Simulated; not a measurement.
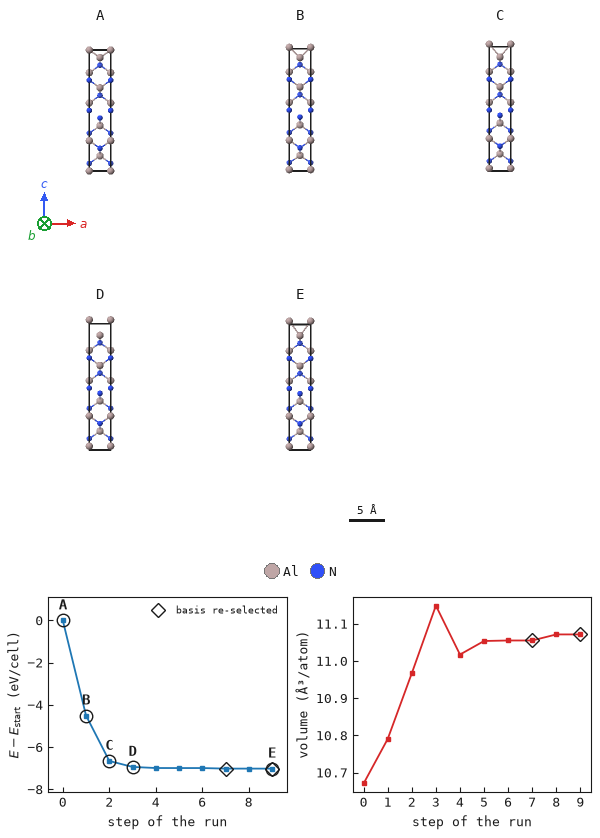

Frames of a relaxation of an interface cell of composition AlN, marked on the history of the run. A ball-and-stick model of the cell of the calculation, reduced to other axes, seen along the b axis. Lengths and directions refer to the drawn axes.

Case: antiphase boundary on (0 0 1), species swapped.

Theory: DFT PBE, scalar-relativistic, plane waves, PAW.

The input:
```yaml
crystal:
  lattice:
    - [3.113514336, 0.0, 0.0]
    - [0.0, 3.113514336, 0.0]
    - [0.0, 0.0, 17.6126968024]
  atoms:
    - { symbol: Al, position: [0.0, 0.0, 0.0] }
    - { symbol: Al, position: [0.5, 0.5, 0.125] }
    - { symbol: "N", position: [0.0, 0.5, 0.1875] }
    - { symbol: "N", position: [0.5, 0.0, 0.0625] }
    - { symbol: Al, position: [0.0, 0.0, 0.25] }
    - { symbol: Al, position: [0.5, 0.5, 0.375] }
    - { symbol: "N", position: [0.0, 0.5, 0.4375] }
    - { symbol: "N", position: [0.5, 0.0, 0.3125] }
    - { symbol: "N", position: [0.0, 0.0, 0.5] }
    - { symbol: "N", position: [0.5, 0.5, 0.625] }
    - { symbol: Al, position: [0.0, 0.5, 0.6875] }
    - { symbol: Al, position: [0.5, 0.0, 0.5625] }
    - { symbol: "N", position: [0.0, 0.0, 0.75] }
    - { symbol: "N", position: [0.5, 0.5, 0.875] }
    - { symbol: Al, position: [0.0, 0.5, 0.9375] }
    - { symbol: Al, position: [0.5, 0.0, 0.8125] }
basis:
  ecutwfc: 420
kpoints:
  mp_grid: { grid: [8, 8, 2] }
hamiltonian:
  xc: pbe
scf:
  occupations: { method: gaussian, width: 0.05 }
output:
  forces: true
  stress: true
  eigenvalues: true
  populations: true
  write_density: true
  write_potential: true
  elf: true
  volumetric_format: npy
relax:
  adjacent_minimum: "off"
  f_tol: 0.02
  max_steps: 45
  cell: { fix: [a, b, alpha, beta, gamma], stress_tol: 0.1 }
```

Launched with:
```bash
dft run input.yaml --threads 2 --pin off --max-ram 5120MiB --backend cpu --events-out ev --progress --plain --runs-dir out
```

Q: Describe the path.

A: The energy falls by 7.016 eV per cell of the calculation in 7 accepted moves (9 points after the start). Largest force component: 15 eV/Å at the start, 0.0051 eV/Å at the end. The pressure goes from 15.20 to 1.54 GPa. At 2 points the geometry stayed and the basis and grid were re-selected for the new cell (energy shift of 26.3 meV per cell of the calculation at most each time). The largest moves relative to the cell, 0.49 Å, are those of Al1 and Al15. Al1 goes along +c. By element the largest moves are Al 0.49 Å, N 0.47 Å. Cell: a = b unchanged at 3.114 Å, c 17.613 → 18.274 Å (+3.8 %). Volume +3.8 %. Some distances before and after: Al1–Al15 1.907 → 2.629 Å, Al1–N4 1.907 → 1.918 Å, Al2–N4 1.907 → 1.903 Å. Bond angles that change, for instance: Al15–Al1–Al15 109.5° → 72.6°, N4–Al1–Al15 109.5° → 118.1°. Energy changes below include the shifts from bases selected anew. From step 0 to 1: Al atoms move most (0.19 Å), volume +1.1 %, energy −4.504 eV per cell of the calculation. From step 1 to 2: N atoms move most (0.20 Å), volume +1.6 %, energy −2.150 eV per cell of the calculation. From step 2 to 3: Al atoms move most (0.21 Å), volume +1.7 %, energy −0.282 eV per cell of the calculation. From step 3 to 9: Al atoms move most (0.06 Å), volume −0.7 %, energy −80.6 meV per cell of the calculation.

The PBE cell relaxation behind this (16 atoms in its input) needed 2.9 min on 2 threads of Arm Neoverse V2, with a peak memory of 0.65 GiB. The host was shared, and the program was a development build.
